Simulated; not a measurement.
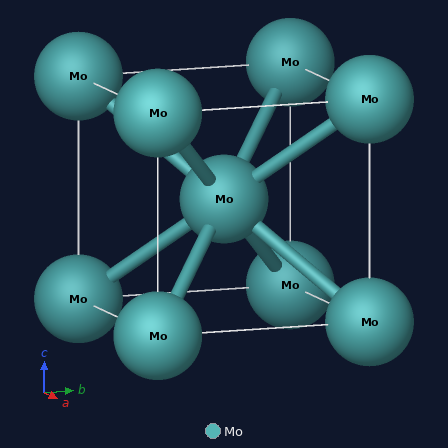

System: Mo, space group Im-3m (No. 229). The picture shows the cell.

The given structure:
```yaml
crystal:
  lattice:
    - [3.16060, 0.00000, 0.00000]
    - [0.00000, 3.16060, 0.00000]
    - [0.00000, 0.00000, 3.16060]
  atoms:
    - { symbol: Mo, position: [0.00000, 0.00000, 0.00000] }
    - { symbol: Mo, position: [0.50000, 0.50000, 0.50000] }
```

One of the inputs:
```
crystal:
  lattice:
    - [3.1606021857, 0.0, 0.0]
    - [0.0, 3.1606021857, 0.0]
    - [0.0, 0.0, 3.1606021857]
  atoms:
    - { symbol: Mo, position: [0.0, 0.0, 0.0] }
    - { symbol: Mo, position: [0.5, 0.5, 0.5] }
basis:
  ecutwfc: 420
kpoints:
  mp_grid: { grid: [16, 16, 16] }
hamiltonian:
  xc: pbe
scf:
  occupations: { method: gaussian, width: 0.1 }
output:
  forces: true
  stress: true
  eigenvalues: true
```

Command:
```bash
dft run input.yaml --threads 1 --pin off --max-ram 2560MiB --backend cpu --events-out ev --progress --plain --runs-dir out
```

Calculation: energy, stress and cell of a relaxed crystal along a series of strains, atoms and what the cell freedom names relaxed within the symmetry; stress is positive in compression; plane waves with PAW datasets, Γ-centred k mesh; energies extrapolated to zero smearing. Level: PBE, no spin polarisation.

| setting | value |
| --- | --- |
| wave cutoff | 420 eV |
| k mesh | 16×16×16 |
| occupations | Gaussian |
| smearing width | 0.1 eV |
| strain kind | uniaxial along c |
| cell freedom | lengths a and b free, angles held |

Describe the result: the energy change and stress zz against strain. The strain takes the values −6, −4, −2, 0, 2, 4, 6 %.

The energy rises on both sides of the starting structure, which is therefore a minimum along this path. The energy change is 74.20 meV/atom at strain −6 % and 59.35 meV/atom at 6 %; the lowest computed point is at strain 0 % (0.00 meV/atom). The stress zz falls from 24.83 GPa at strain −6 % to −18.75 GPa at 6 %, and changes sign near 0 %. The solid is metallic at every point.

```tsv
strain (%)	energy change (meV/atom)	stress zz (GPa)
-6	74.20	24.83
-4	32.21	16.35
-2	7.94	7.99
0	0.00	0.01
2	7.47	-7.32
4	28.06	-13.57
6	59.35	-18.75
```

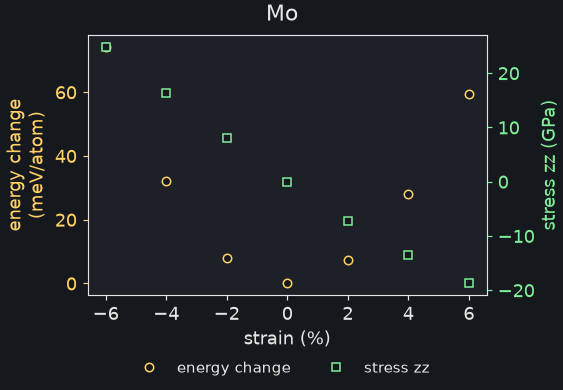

Wall-clock times with 2 atoms in the input: PBE single point, 4.3 s; PBE cell relaxation (6 runs), 49 to 59 s each. They ran on one thread of Arm Neoverse V2. This isn't a like-for-like benchmark. The hosts were shared, and the program was a development build.
